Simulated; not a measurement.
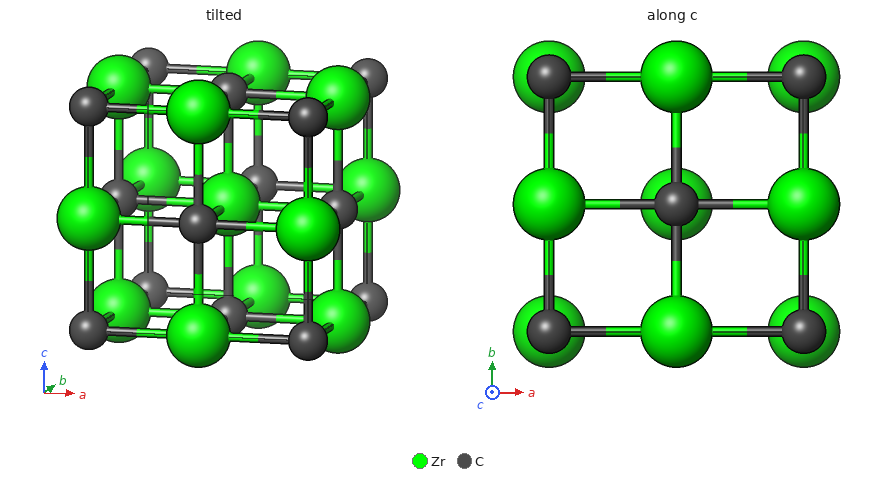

Crystal structure, ball-and-stick style, seen slightly off an axis and along the c axis. Lines trace the edges of the conventional unit cell.

ZrC, rock salt (NaCl type), space group Fm-3m (No. 225), a = 4.709 Å, b = 4.709 Å, c = 4.709 Å, α = 90.00°, β = 90.00°, γ = 90.00°. It derives from a measured structure from the Crystallography Open Database. Earlier steps of the study may have refined or changed the cell and positions. The program was used for an electronic-structure calculation on it.

This one geometry was computed with an electronic-structure code (DFT, plane waves, PAW) at three levels of theory: r2SCAN, PBE and PBEsol.

Which level gives the highest pressure at this volume, and what does that say about its equilibrium volume?

Answer. Highest: r2SCAN (0.4 GPa) and PBE (0.0 GPa), which points to the largest equilibrium volume. Lowest, with the smallest volume: PBEsol (-5.7 GPa). Levels within 0.5 GPa of each other can't be told apart.

How does the band gap change with the level of theory?

Answer. All levels give a metal.

Collect the results in a table.

Answer.
| level | cutoff (eV) | k-mesh of the run's cell | gap (eV) | pressure (GPa) |
| --- | --- | --- | --- | --- |
| r2SCAN | 500 | 20×20×20 | metal | 0.4 |
| PBE | 420 | 20×20×20 | metal | 0.0 |
| PBEsol | 420 | 20×20×20 | metal | -5.7 |

Gaps are taken on the k-mesh, the band path or extra points of each run.

Wall time of the runs with 2 atoms in the input: PBEsol single point, 12 s; PBE single point, 13 s; r2SCAN single point, 18 s. They ran on one thread of Intel Xeon 6975P-C (Granite Rapids). Launch command: `dft run input.yaml --threads 1 --pin off --max-ram 2560MiB --backend cpu --events-out ev --progress --plain --runs-dir out`. Each time covers all that its run computed. The hosts were shared with other jobs. The program was a development build.
